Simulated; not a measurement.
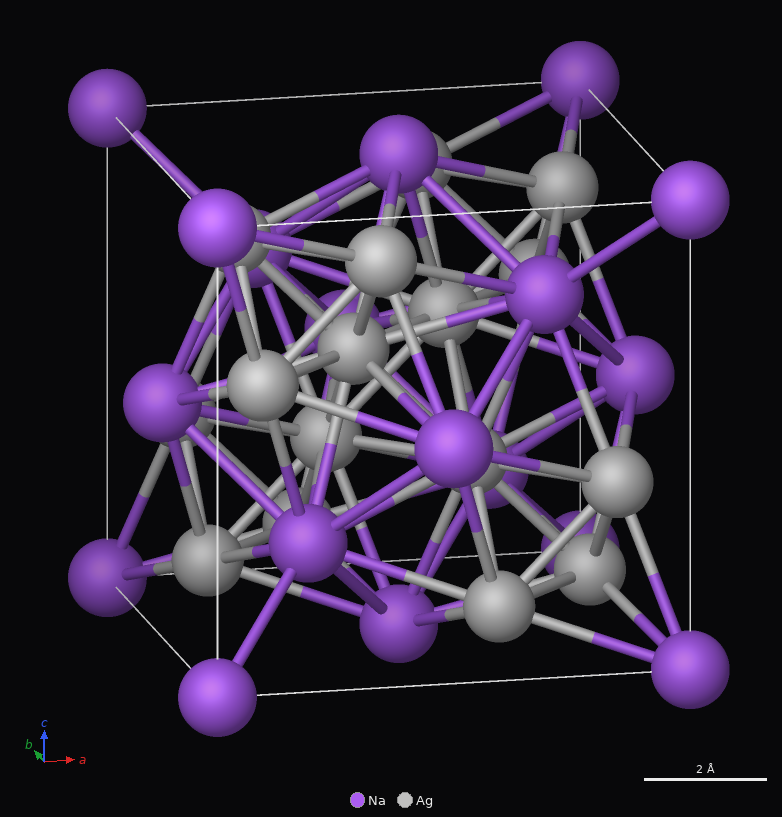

Drawn in the ball-and-stick manner and seen slightly off an axis. The conventional unit cell is outlined; an atom on or near a face, edge or corner is repeated at each equivalent position. Cell: a = 8.02 Å, b = 8.02 Å, c = 8.02 Å, α = 90.00°, β = 90.00°, γ = 90.00°.

The structure was taken from a structure as deposited in the Crystallography Open Database. Earlier steps of the study may have refined or changed the cell and positions. It was run through an electronic-structure code as a DFT input.

What can be read from this drawing?

The solid is NaAg$_{2}$. Space group Fd-3m (No. 227), lattice face-centred cubic. Structure type: cubic Laves phase (C15, MgCu₂ type). In the cell are 8 Na, 16 Ag, which makes 8 formula units. Each Na has twelve Ag and four Na (about 3.3 Å to Ag, 3.5 Å to Na). About every Ag there are six Na and six Ag (about 3.3 Å to Na, 2.8 Å to Ag). The bonds build a three-dimensional framework.

The calculation used an electronic-structure code, DFT PBE, scalar-relativistic, plane waves, PAW, with a kinetic-energy cutoff of 420 eV, k-points about 0.17 Å⁻¹ apart, Gaussian smearing of 0.1 eV, no spin polarisation.

How large a gap does the method give, if there is one?

A metal: bands cross the Fermi level.

What charge does Bader's analysis assign to each element?

Na +0.77 e; Ag -0.38 e.

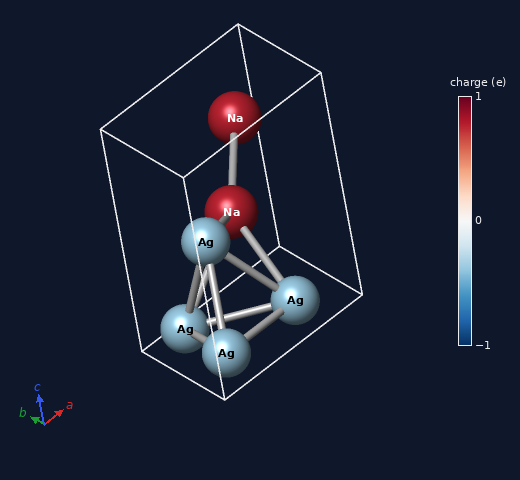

The atoms coloured by those charges. The run's cell of 6 atoms is drawn, so axes and origin can differ from the first picture.

Has the structure come to rest?

Yes. All forces vanish to within 0.01 eV/Å. The pressure is 0.0 GPa, close to zero.

Cost: the PBE single point behind this (6 atoms in its input) took 32 s of wall time on one thread (processor not recorded). Launch command: `dft run input.yaml --threads 1 --pin off --max-ram 2560MiB --backend cpu --events-out ev --progress --plain --runs-dir out`. The program was a development build.
